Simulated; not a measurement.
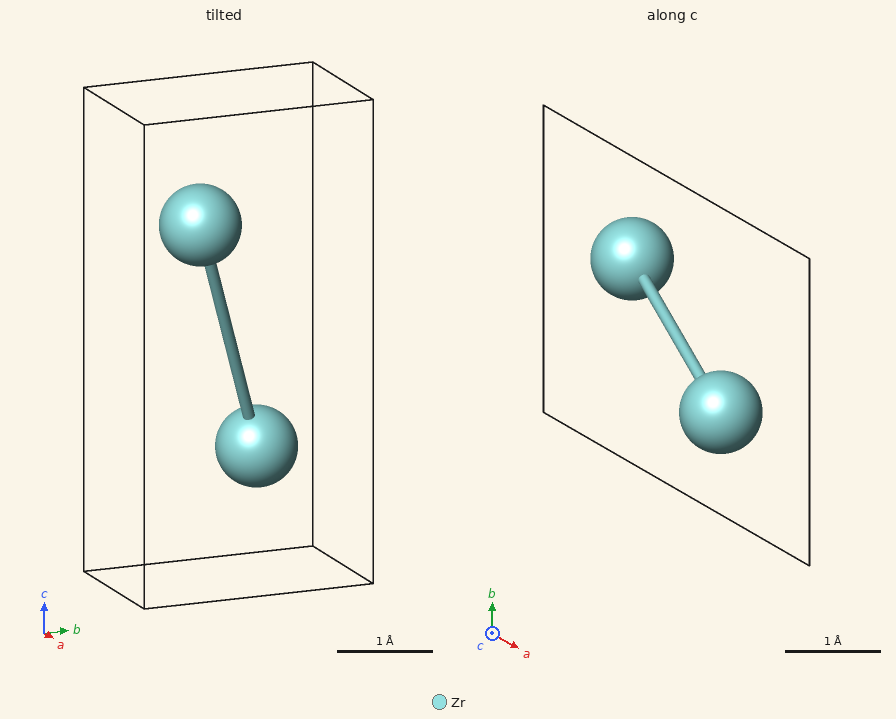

The crystal in a ball-and-stick representation, seen slightly off an axis and along the c axis. The conventional unit cell is drawn as a box.

Zr, hexagonal close-packed (Mg type), space group P6_3/mmc (No. 194), a = 3.234 Å, b = 3.234 Å, c = 5.167 Å, α = 90.00°, β = 90.00°, γ = 120.00°. The structure comes from a structure as deposited in the Crystallography Open Database. Earlier steps of the study, as a rule a relaxation of our own, may have changed the cell and positions, so they can lie some per cent off the listed ones. The program was used for an electronic-structure calculation on it.

This one geometry was computed with an electronic-structure code (DFT, plane waves, PAW) at four levels of theory: PBEsol, PBE, PBE with spin-orbit coupling and r2SCAN.

> Which level gives the highest pressure at this volume, and what does that say about its equilibrium volume?

Highest: PBE (0.0 GPa), PBE with spin-orbit coupling (0.0 GPa) and r2SCAN (0.4 GPa), which points to the largest equilibrium volume. Lowest, with the smallest volume: PBEsol (-3.7 GPa). Levels within 0.5 GPa of each other can't be told apart.

> How does the band gap change with the level of theory?

All levels give a metal.

> Collect the results in a table.

| level | cutoff (eV) | k-mesh of the run's cell | gap (eV) | pressure (GPa) |
| --- | --- | --- | --- | --- |
| PBEsol | 420 | 18×18×8 | metal | -3.7 |
| PBE | 420 | 18×18×8 | metal | 0.0 |
| PBE with spin-orbit coupling | 420 | 18×18×8 | metal | 0.0 |
| r2SCAN | 500 | 18×18×8 | metal | 0.4 |

Gaps are taken on the k-mesh, the band path or extra points of each run.

Wall time of the runs with 2 atoms in the input: PBEsol single point, 22 s; PBE single point, 22 s; r2SCAN single point, 52 s; PBE single point with spin-orbit coupling, 58 s. They ran on one thread of Arm Neoverse V2. Launch command: `dft run input.yaml --threads 1 --pin off --max-ram 2560MiB --backend cpu --events-out ev --progress --plain --runs-dir out`. Each time covers all that its run computed. The hosts were shared with other jobs. The program was a development build.
